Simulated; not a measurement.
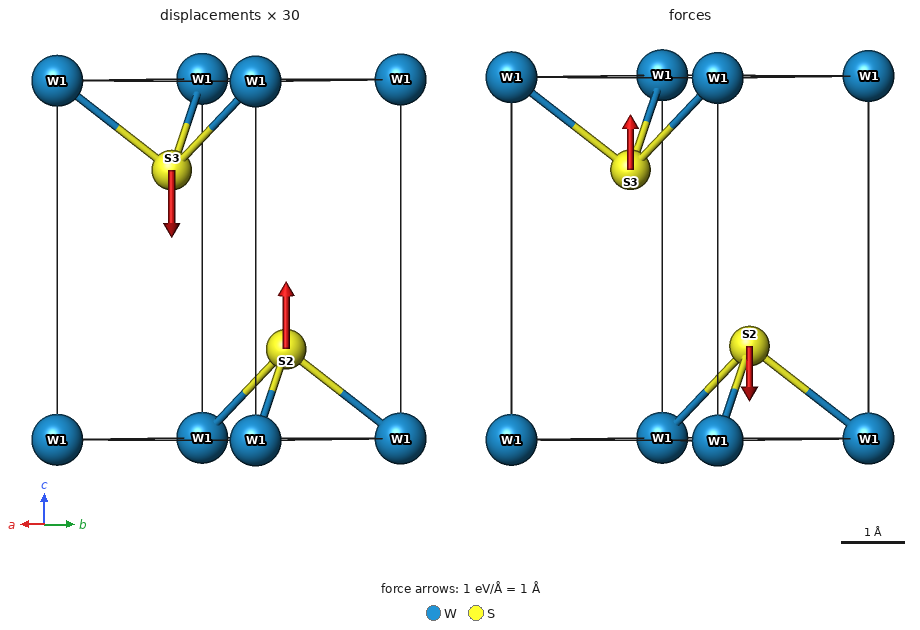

Left: a symmetric starting cell of WS2 (made from another compound by putting W in place of Ta), with red arrows for the displacements applied to it (without the part that the change of the cell carries along). Right: the displaced structure with the computed forces. Besides, the cell is strained by +1.0 % along c and +4.0 % across it (volume +9.2 %). Style: ball-and-stick. Shown: the cell of the calculation, from a free direction.

Computed with an electronic-structure code, DFT PBEsol, scalar-relativistic, plane waves, PAW. (plane-wave cutoff 420 eV; k-point mesh 15 × 15 × 8; occupations gaussian; smearing width 0.1 eV; no spin polarisation)

Q: How do the forces relate to the distortion?

A: The S atoms are displaced by 0.04 Å relative to the cell: S3 0.04 Å along −c. No relaxation follows. The starting cell wasn't computed here and needn't be at equilibrium, so pressure and forces aren't due to the change alone. The pressure is −13.5 GPa (not all of it need come from the change, since the unchanged cell can be under pressure at this level too). The principal stresses (compression positive) are −7.8 GPa along c and −16.3 GPa across it. The largest forces, 0.9 eV/Å, act on S2 and S3; on S2 it points along −c. The forces point straight back along the displacements (cosine −1.00). Some distances before and after: S–W 2.396 → 2.487 Å. The space group stays P-3m1 (No. 164).

Timing: the PBEsol single point behind this (3 atoms in its input) took 17 s of wall time on one thread (processor not recorded). Launch command: `dft run input.yaml --threads 1 --pin off --max-ram 1331MiB --backend cpu --events-out ev --progress --plain --runs-dir out`. The program was a development build.
